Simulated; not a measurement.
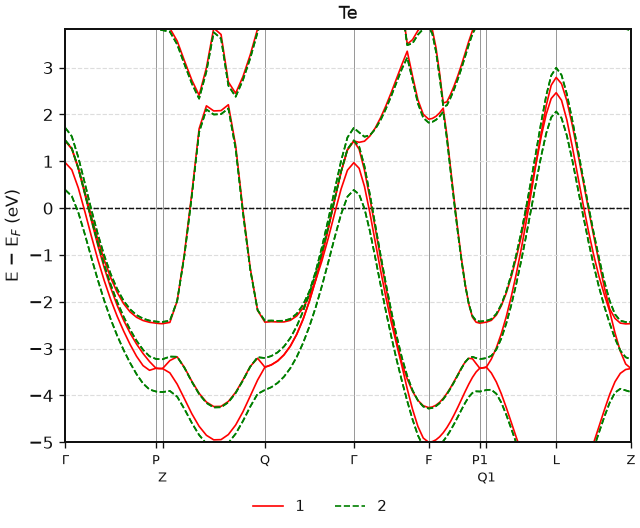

Band structures of Te, space group R-3m, 1 atom in the primitive cell (a = 4.612 Å, c = 5.073 Å (hexagonal axes)), by two methods on the same cell. Each is counted from its own Fermi level.

Which curve is which? The methods: PBEsol+SOC, PBEsol.

1 is PBEsol; 2 is PBEsol+SOC. PBEsol gives a metal and PBEsol+SOC gives a metal. Spin-orbit coupling splits levels that are degenerate without it.

Settings. PBEsol: built-in PAW, no spin polarisation, no spin-orbit coupling, 9×9×9 k mesh, 420 eV cutoff, Fermi-Dirac smearing of 0.05 eV. PBEsol+SOC: built-in PAW, spin-orbit coupling, no magnetisation, 7×7×7 k mesh, 420 eV cutoff, Fermi-Dirac smearing of 0.05 eV.

In reduced coordinates of the cell that was run, P is (0.468, −0.532, 0.468), Z is (0.5, −0.5, 0.5), Q is (0.436, 0.436, 0.436), F is (0.5, −0.5, 0), P1 is (0.532, −0.468, −0.468), Q1 is (0.564, −0.436, −0.436) and L is (0.5, 0, 0). Bands are joined in order of energy. The PAW data sets were made with another functional. This isn't the form of Te at room conditions, which is trigonal, of chains.

Wall time of the runs: PBEsol band structure, 0.76 s on 2 threads of AMD EPYC 9R45 (Zen 5); PBEsol band structure with spin-orbit coupling, 11 s on 2 threads of Arm Neoverse V1. This isn't a like-for-like benchmark. The hosts were shared with other jobs. The program was a development build.
